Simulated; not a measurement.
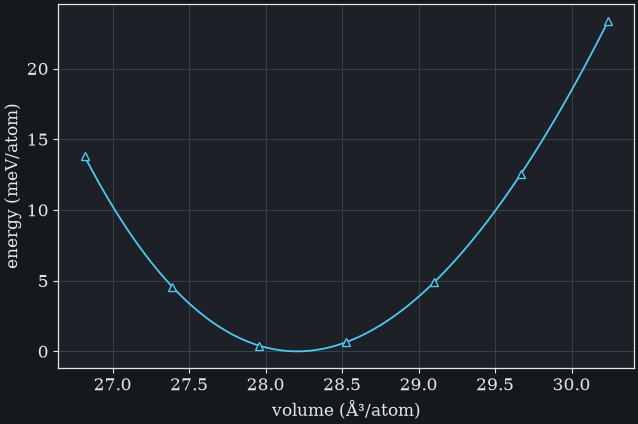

The picture above shows the energy against volume for InAs, space group P6_3mc (No. 186).

The given structure:
```cif
data_structure
_symmetry_space_group_name_H-M 'P 1'
_symmetry_Int_Tables_number 1
_cell_length_a 4.3114
_cell_length_b 4.3114
_cell_length_c 7.0888
_cell_angle_alpha 90.000
_cell_angle_beta 90.000
_cell_angle_gamma 120.000
_cell_volume 114.11
loop_
_atom_site_label
_atom_site_type_symbol
_atom_site_fract_x
_atom_site_fract_y
_atom_site_fract_z
_atom_site_occupancy
In1 In 0.33333 0.66667 0.00059 1
In2 In 0.66667 0.33333 0.50059 1
As1 As 0.33333 0.66667 0.37491 1
As2 As 0.66667 0.33333 0.87491 1
```

Calculation: plane-wave DFT, no spin polarisation; energies at scaled volumes of the given cell, shape and fractions fixed, counted from the fit's minimum, third-order Birch-Murnaghan fit. Level: r2SCAN with D4.

| setting | value |
| --- | --- |
| k mesh | 7×7×4 |
| occupations | Fermi–Dirac |
| smearing width | 0.05 eV |
| potentials | built-in PAW |
| wave cutoff | 500 eV |
| density cutoff | 2000 eV |

From this curve and the settings, what does the calculation give for the pressure at the same points?

The pressure falls from 3.34 GPa at volume 26.82 Å³/atom to −3.45 GPa at 30.24 Å³/atom, and changes sign near 28.21 Å³/atom.

```
volume (Å³/atom)  pressure (GPa)
           26.82            3.34
           27.39            1.85
           27.96            0.52
           28.53           -0.65
           29.10           -1.69
           29.67           -2.62
           30.24           -3.45
```

Keep in mind: shape and atomic fractions are frozen while scaling, which makes layered, chain and framework solids too stiff.

Timing: the r2SCAN+D4 equation of state behind this (4 atoms in its input) took 41 s of wall time on 2 threads of Intel Xeon Platinum 8581C (Emerald Rapids). The host was shared, so the time is rough. The program was a development build.
